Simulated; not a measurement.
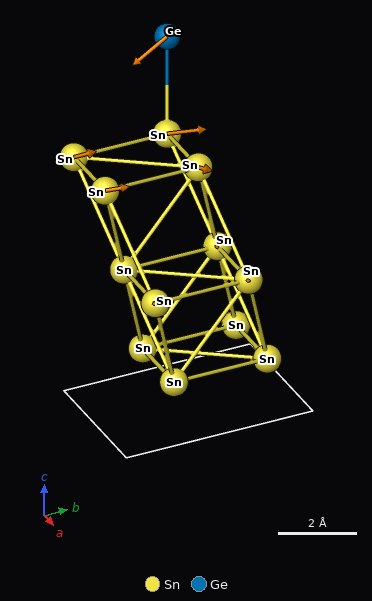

A constrained relaxation of a slab of composition Sn12Ge (cut from the I4/mmm phase). The starting structure is drawn; orange arrows show the displacements, at their true length.

A ball-and-stick model of the cell of the calculation, outlined in the plane, without the vacuum, seen slightly off an axis.

Case: Ge put at a top Sn site. The slab is the (1 0 1) face of Sn with Ge on it. 4 atoms are held fixed.

All numbers below come from DFT PBE, scalar-relativistic, plane waves, PAW.

Input file:
```yaml
crystal:
  lattice:
    - [6.9621709817, 0.0, 0.0]
    - [-3.4810854908, 5.7835781781, 0.0]
    - [0.0, 0.0, 24.5598366634]
  atoms:
    - { symbol: Sn, position: [0.1811365792, 0.3622731584, 0.3460935069] }
    - { symbol: Sn, position: [0.1811365792, 0.8622731584, 0.3460935069] }
    - { symbol: Sn, position: [0.6811365792, 0.3622731584, 0.3460935069] }
    - { symbol: Sn, position: [0.6811365792, 0.8622731584, 0.3460935069] }
    - { symbol: Sn, position: [0.3524391277, 0.7048782554, 0.4523811249] }
    - { symbol: Sn, position: [0.3524391277, 0.2048782554, 0.4523811249] }
    - { symbol: Sn, position: [0.8524391277, 0.7048782554, 0.4523811249] }
    - { symbol: Sn, position: [0.8524391277, 0.2048782554, 0.4523811249] }
    - { symbol: Sn, position: [0.5231154314, 0.0462308628, 0.5588066419] }
    - { symbol: Sn, position: [0.5231154314, 0.5462308628, 0.5588066419] }
    - { symbol: Sn, position: [0.0231154314, 0.0462308628, 0.5588066419] }
    - { symbol: Sn, position: [0.0231154314, 0.5462308628, 0.5588066419] }
    - { symbol: Ge, position: [0.0231154314, 0.5462308628, 0.6646705381] }
basis:
  ecutwfc: 420
kpoints:
  mp_grid: { grid: [5, 5, 1] }
hamiltonian:
  xc: pbe
scf:
  occupations: { method: gaussian, width: 0.1 }
output:
  forces: true
  eigenvalues: true
  write_density: true
  write_potential: true
  elf: true
  volumetric_format: npy
relax:
  adjacent_minimum: "off"
  f_tol: 0.03
  max_steps: 70
  constraints: [{ sites: [0, 1, 2, 3] }]
efield:
  axis: 3
  dipole_correction: true
  ramp_width: 0.04
```

Run as
```bash
dft run input.yaml --threads 2 --pin off --max-ram 5120MiB --backend cpu --events-out ev --progress --plain --runs-dir out
```

What did the optimiser do to the structure, and how much energy did it gain?

Answer. Ge13 moves most: 1.19 Å at 52° to the normal (−c side). By element the largest moves are Ge 1.19 Å, Sn 1.08 Å. The cell doesn't change. Among the contacts that change: Sn11–Ge13 4.261 → 2.742 Å, Sn8–Sn12 3.276 → 4.146 Å, Sn5–Sn9 3.276 → 3.850 Å, Sn11–Sn12 3.375 → 3.704 Å. Bond angles that change, for instance: Sn9–Sn12–Ge13 90.0° → 126.1°, Sn5–Sn12–Ge13 143.0° → 121.4°, Sn5–Sn12–Sn11 92.0° → 111.8°. After 15 accepted moves (16 points after the start) the energy has fallen by 1.367 eV per cell of the calculation. Largest force component left free by the constraints: 0.25 eV/Å at the start, 0.026 eV/Å at the end. The line search rejected the trial step at point 14 of the run, counted from 0. Cost: 5.7 min on 2 threads of AMD EPYC 9R45 96-Core Processor (Zen 5) (shared host), peak memory 2 GiB.

Limits of the set-up: the periodic images lie only 6.8 Å apart, so the values are limited by the cell's size.
